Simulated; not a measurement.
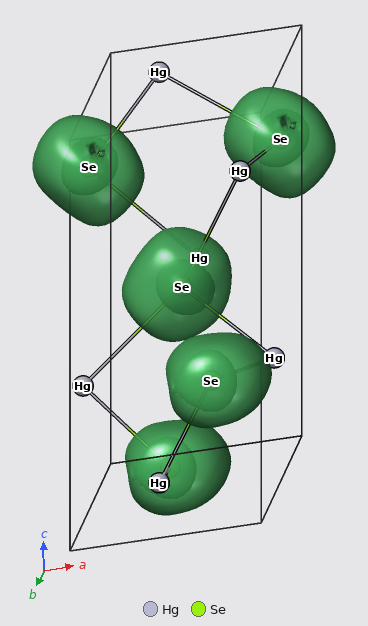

Figure 1: HgSe. Isosurface of the ELF at 0.7 (green), seen at an oblique angle. Only the valence region is drawn (cores and ρ < 0.01 e/Å³ removed). Sticks mark near contacts.

Space group P3₂21 (the run itself found C2); a cell that goes back to a database of computed crystals (as listed there, or changed since), not necessarily the ambient phase; started from the database structure prototype, which need not be the ambient phase.

The calculation used DFT, PBEsol, plane waves, PAW.

Core electrons are frozen (PAW), and the valence fields are smoothed inside the atomic spheres.

Describe the localisation domains.

The ELF exceeds this value in three regions wrapped around Se (the valence shell of each), counted in one cell of 6 atoms. Any copies at cell faces, edges or corners count once. Along the contacts the grid gives the following. Hg–Se (2.54 Å): the ELF is about 0.40 at the midpoint and 0.25 at its lowest between the atoms.

Does the calculation give a band gap?

It is gapped, with a Kohn–Sham gap of 0.63 eV at the computed k-points (the band edges may lie off the mesh, which would make the gap smaller).

Cost: the PBEsol relaxation behind this (6 atoms in its input) took 64 s on 2 threads of AMD EPYC 7R13 (Zen 3), with a peak memory of 0.76 GiB. Launch command: `dft run input.yaml --threads 2 --pin off --max-ram 20275MiB --backend cpu --events-out ev --progress --plain --runs-dir out`. The host was shared, so the time is rough. The program was a development build.
